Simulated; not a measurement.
## Electronic structure of Al in real space

The calculation's input:

```
crystal:
  lattice:
    - [2.7749349733, 0.0, 0.0]
    - [-1.3874674867, 2.4031641807, 0.0]
    - [0.0, 0.0, 9.1065785895]
  atoms:
    - { symbol: Al, position: [-0.1977024593, -0.1835080614, 0.0] }
    - { symbol: Al, position: [0.3333333333, 0.6666666667, 0.25] }
    - { symbol: Al, position: [0.1977024593, 0.1835080614, 0.5] }
    - { symbol: Al, position: [0.6666666667, 0.3333333333, 0.75] }
basis:
  ecutwfc: 420
kpoints:
  mp_grid: { grid: [18, 18, 6] }
hamiltonian:
  xc: lda
  pseudopotentials: { kind: paw, paw: { folder: soft_1 } }
  dispersion: d3bj
scf:
  occupations: { method: gaussian, width: 0.15 }
output:
  forces: true
  stress: true
  eigenvalues: true
  write_density: true
  write_potential: true
  elf: true
  volumetric_format: npy
```

Launched as:

```sh
dft run input.yaml --threads 2 --pin off --max-ram 4096MiB --backend cpu --events-out ev --progress --plain --runs-dir out
```

Below, planes, directions and counts refer to the conventional cell (a = 2.77 Å, b = 9.11 Å, c = 2.77 Å, α = 90.00°, β = 120.00°, γ = 90.00°).

Space group P2₁; a cell that goes back to a database of computed crystals (as listed there, or changed since), not necessarily the ambient phase; not relaxed (largest force 0.5 eV/Å); computed pressure about 3 GPa in this cell; PAW files of the earlier set (soft_1).

The calculation used DFT LDA+D3(BJ), scalar-relativistic, plane waves, PAW.

The density is the valence pseudo-density of a PAW calculation; it isn't the true density close to the nuclei.

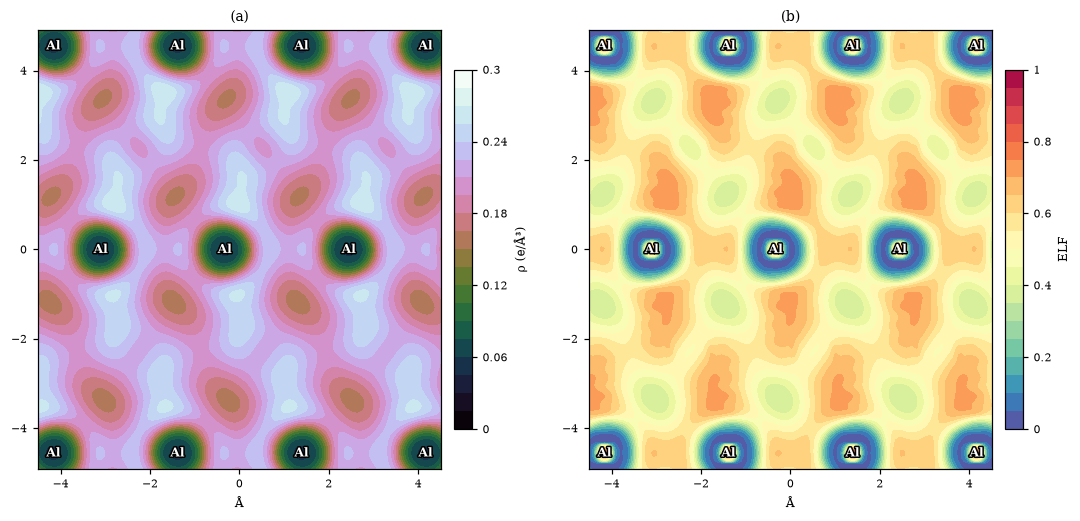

Figure 1. (a) valence charge density (pseudo); (b) electron localisation function on the (001) plane of the conventional cell.

What do the fields say about this system?

Answer. The plane passes through Al nuclei.
Atoms just off the plane (Al, 0.8 Å away) can leave unmarked features too.
Al–Al (2.77 Å): ρ is about 0.22 e/Å³ halfway; the ELF peaks at about 0.65 between the atoms.
Between the atoms the lowest density in this plane is 0.16 e/Å³.

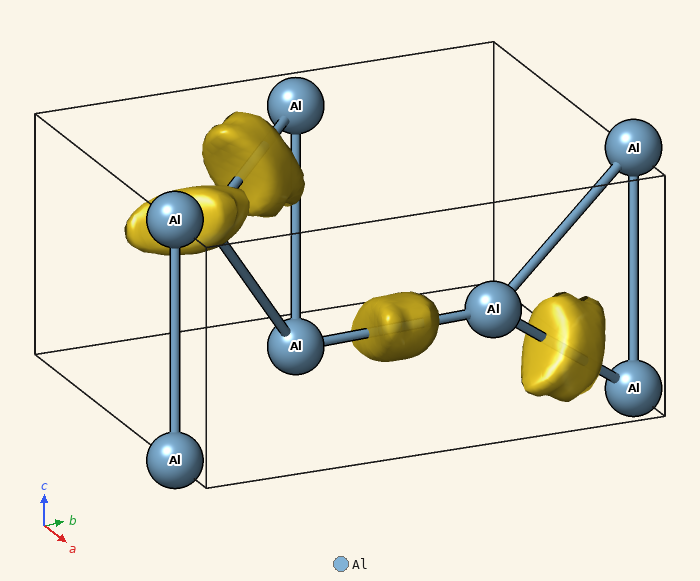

Figure 2. Isosurface of the ELF at 0.7 (yellow), seen at an oblique angle. Only the valence region is drawn (cores and ρ < 0.01 e/Å³ removed). Sticks mark near contacts.

Identify the bonds, lone pairs and shells in this picture.

Answer. At this value the surface marks out four regions between bonded Al–Al atoms, counted in one cell of 4 atoms. Regions shared between cells count once. Along the contacts the grid gives the following. Al–Al (2.55 Å): the ELF peaks at about 0.80 between the atoms.

Metal or insulator at this level of theory?

Answer. It is metallic or semimetallic at this level of theory: no gap opens.

The LDA+D3(BJ) single point behind this (4 atoms in its input) needed 72 s of wall time on 2 threads of Arm Neoverse N1, with a peak memory of 1.1 GiB. The host was shared, so the time is rough. The program was a development build.
